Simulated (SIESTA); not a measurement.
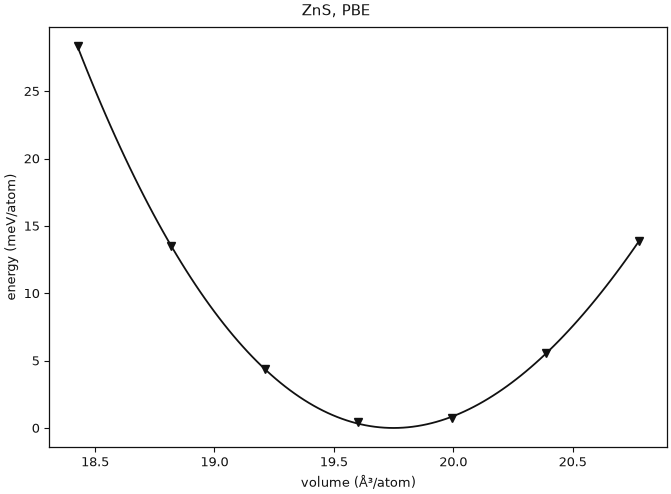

Method: DFT in numerical atomic orbitals with pseudopotentials, no spin polarisation; energies at scaled volumes of the given cell, shape and fractions fixed, counted from the fit's minimum, third-order Birch-Murnaghan fit (SIESTA 5.4.2). Level: PBE.

- k mesh: 8×8×5
- occupations: Fermi–Dirac
- smearing width: 0.05 eV
- potentials: PseudoDojo 0.4 standard, converted to PSML
- program settings: basis TZP, mesh cutoff 800 Ry

The given structure:
```
CELL_PARAMETERS angstrom
3.81100 0.00000 0.00000
-1.90550 3.30042 0.00000
0.00000 0.00000 6.23400
ATOMIC_POSITIONS crystal
Zn 0.66667 0.33333 0.50000
Zn 0.33333 0.66667 0.00000
S 0.66667 0.33333 0.88500
S 0.33333 0.66667 0.38500
```

Figure. Energy against volume for ZnS, space group P6_3mc (No. 186).

A third-order Birch–Murnaghan fit gives V0 = 19.75 Å³/atom, B0 = 90.7 GPa and B′ = 4.2. The energy is 28.33 meV/atom at volume 18.43 Å³/atom and 13.87 meV/atom at 20.78 Å³/atom; the lowest computed point is at volume 19.60 Å³/atom (0.41 meV/atom).

Caveats: short basis over semicore shells; valence orbitals made in semicore potential; the atomic fractions, and in a volume scan the shape, are frozen while scaling, which makes layered, chain and framework solids too stiff.

Timing: the PBE equation of state behind this (4 atoms in its input) took 3.2 min of wall time on one thread of Arm Neoverse V2. The host was shared, so the time is rough.
